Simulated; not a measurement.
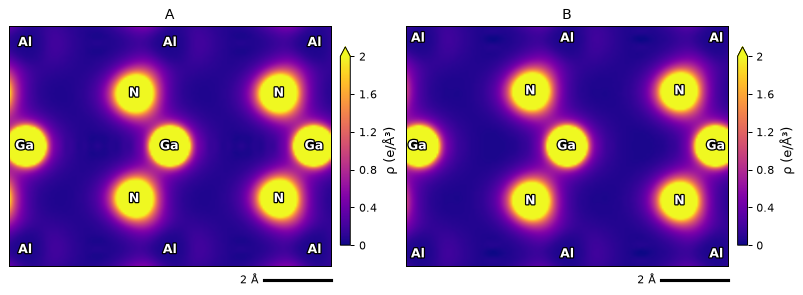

AlGa3N4. The valence pseudo-density of two cells that differ in size and shape, on the (110) plane of each (indices in the axes of the calculation cell), at one length scale and on one colour scale; one has 10.2 and the other 11.2 Å³ an atom.

Space group R3m; a point of a scan over the structure, not its minimum; a cell that goes back to a database of computed crystals (as listed there, or changed since), not necessarily the ambient phase; PAW files of the earlier set (soft_1).

All numbers below come from an electronic-structure code, DFT LDA, scalar-relativistic, plane waves, PAW.

Core electrons are frozen (PAW), and the valence fields are smoothed inside the atomic spheres.

The larger cell:

```yaml
crystal:
  lattice:
    - [4.47102, -0.10336, -0.10336]
    - [-0.10336, 4.47102, -0.10336]
    - [-0.10336, -0.10336, 4.47102]
  atoms:
    - { symbol: Al, position: [0.00000, 0.00000, 0.00000] }
    - { symbol: Ga, position: [0.50000, 0.50000, 0.00000] }
    - { symbol: Ga, position: [0.50000, 0.00000, 0.50000] }
    - { symbol: Ga, position: [0.00000, 0.50000, 0.50000] }
    - { symbol: N, position: [0.75481, 0.75481, 0.24519] }
    - { symbol: N, position: [0.75481, 0.24519, 0.75481] }
    - { symbol: N, position: [0.24519, 0.75481, 0.75481] }
    - { symbol: N, position: [0.24519, 0.24519, 0.24519] }
```

The smaller cell: a = 4.339 Å, b = 4.339 Å, c = 4.339 Å, α = 91.35°, β = 91.35°, γ = 91.35°.

### Which panel shows the smaller cell, and what does the compression change?

Panel A is the smaller cell, by 9 % in volume. From the larger cell to the smaller, one Ga–N contact goes from 1.98 to 1.91 Å, and the density at its midpoint from 0.69 to 0.8 e/Å³; Al–N goes from 1.93 to 1.86 Å, and the density at its midpoint from 0.65 to 0.74 e/Å³; the pressure goes from −4.0 to 15 GPa; the Kohn–Sham gap goes from 2.1 eV to 2.9 eV.

Time and hardware: of two timed runs behind this (LDA single point; inputs of 8 atoms), the shorter took 8.8 s of wall time and the longer 9.1 s, on 2 threads of Arm Neoverse V2. Launch command: `dft run input.yaml --threads 2 --pin off --max-ram 4096MiB --backend cpu --events-out ev --progress --plain --runs-dir out`. The hosts were shared with other jobs. The program was a development build.
